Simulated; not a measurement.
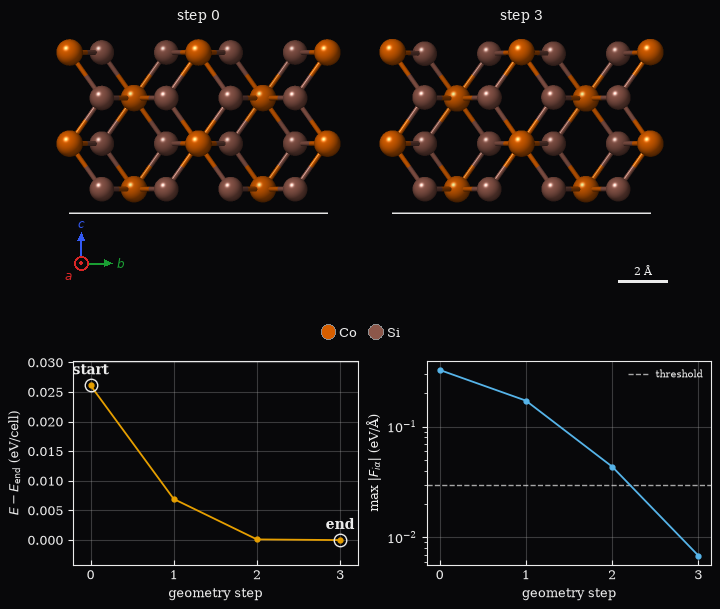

First and last geometry of a constrained relaxation of a slab of composition CoSi$_{2}$ (cut from the Fm-3m phase), with the history of the run. Style: ball-and-stick. Shown: the 1 × 2 repeat of the cell, outlined in the plane, without the vacuum, along the a axis.

Case: clean slab, lower half held. The slab is the (1 1 0) face of CoSi2. 6 atoms are held fixed.

The calculation used an electronic-structure code, DFT PBEsol, scalar-relativistic, plane waves, PAW.

Input file:
```yaml
crystal:
  lattice:
    - [3.7565103784, 0.0, 0.0]
    - [0.0, 5.3125079244, 0.0]
    - [0.0, 0.0, 22.6347655676]
  atoms:
    - { symbol: Co, position: [0.5, 0.5, 0.3755285194] }
    - { symbol: Si, position: [0.0, 0.75, 0.3755285194] }
    - { symbol: Si, position: [0.0, 0.25, 0.3755285194] }
    - { symbol: Co, position: [0.0, 0.0, 0.4585095065] }
    - { symbol: Si, position: [0.5, 0.25, 0.4585095065] }
    - { symbol: Si, position: [0.5, 0.75, 0.4585095065] }
    - { symbol: Co, position: [0.5, 0.5, 0.5414904935] }
    - { symbol: Si, position: [0.0, 0.75, 0.5414904935] }
    - { symbol: Si, position: [0.0, 0.25, 0.5414904935] }
    - { symbol: Co, position: [0.0, 0.0, 0.6244714806] }
    - { symbol: Si, position: [0.5, 0.25, 0.6244714806] }
    - { symbol: Si, position: [0.5, 0.75, 0.6244714806] }
basis:
  ecutwfc: 420
kpoints:
  mp_grid: { grid: [8, 6, 1] }
hamiltonian:
  xc: pbesol
scf:
  occupations: { method: gaussian, width: 0.1 }
output:
  forces: true
  eigenvalues: true
  write_density: true
  write_potential: true
  elf: true
  volumetric_format: npy
relax:
  adjacent_minimum: "off"
  f_tol: 0.03
  max_steps: 70
  constraints: [{ sites: [0, 1, 2, 3, 4, 5] }]
efield:
  axis: 3
  dipole_correction: true
  ramp_width: 0.04
```

Run as
```bash
dft run input.yaml --threads 2 --pin off --max-ram 5120MiB --backend cpu --events-out ev --progress --plain --runs-dir out
```

**What do the curves and the structures tell?**

It converged. The largest moves, 0.050 Å, are those of Si11 and Si12. Si12 goes along the normal (−c). By element the largest moves are Si 0.050 Å, Co 0.018 Å. The cell doesn't change. Some distances before and after: Co7–Si11 2.300 → 2.275 Å, Co4–Si8 2.300 → 2.314 Å, Si5–Co7 2.300 → 2.287 Å. Bond angles that change, for instance: Si11–Co10–Si12 180.0° → 176.6°. After 3 geometry steps the energy has fallen by 26.1 meV per cell of the calculation. Largest force component left free by the constraints: 0.32 eV/Å at the start, 0.0069 eV/Å at the end. The run took 2.9 min on 2 threads of AMD EPYC 7R43 64-Core Processor (Zen 3), with other jobs on the host, peak memory 0.95 GiB.

Limits of the set-up: an element that often carries a moment was run without spin polarisation.
